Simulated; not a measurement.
A periodic structure is given below.

```
Ho Hg
1.0
     3.38465    0.00000    0.00000
     0.00000    3.38465    0.00000
     0.00000    0.00000    3.38465
Ho Hg
1 1
Direct
  0.50000 0.50000 0.50000
  0.00000 0.00000 0.00000
```

**What crystal do these data define?**

The material is HoHg. It takes space group Pm-3m (No. 221) on a primitive cubic lattice. In terms of structure types, this is caesium chloride (CsCl, B2) type. With Z = 1, the cell contains 1 Ho, 1 Hg. Ho is linked to eight Hg in a cubic arrangement at 2.93 Å. Hg is linked to eight Ho in a cubic arrangement at 2.93 Å. The bonds build a three-dimensional framework.

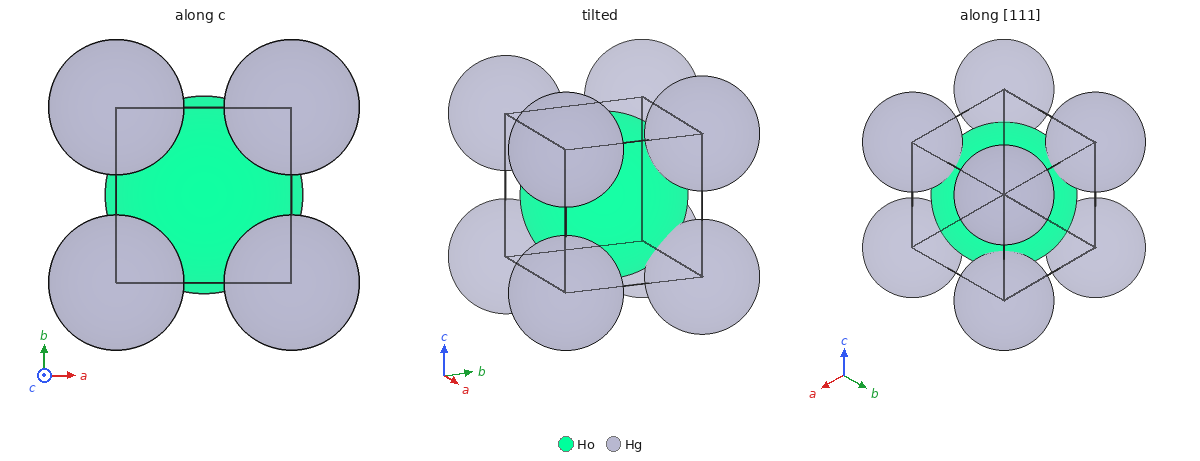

Drawn in the space-filling manner and seen along the c axis, slightly off an axis and along [111]. The wireframe shows the conventional unit cell. Colours: holmium green, mercury light grey.

The model was built from a structure as deposited in the Crystallography Open Database. The cell was then strained or its atoms displaced on purpose. It went into a calculation with the program.

At this level of theory the cell isn't at rest (compressed, at 35 GPa), so its distances can differ from those at equilibrium, the more so the softer the solid.

Run time: the run behind this (2 atoms in its input) took 8 min of wall time on one thread of Arm Neoverse V2, with a peak memory of 1.2 GiB. Launch command: `dft run input.yaml --threads 1 --pin off --max-ram 3072MiB --backend cpu --events-out ev --progress --plain --runs-dir out`. The host was shared, so the time is rough. The program was a development build.
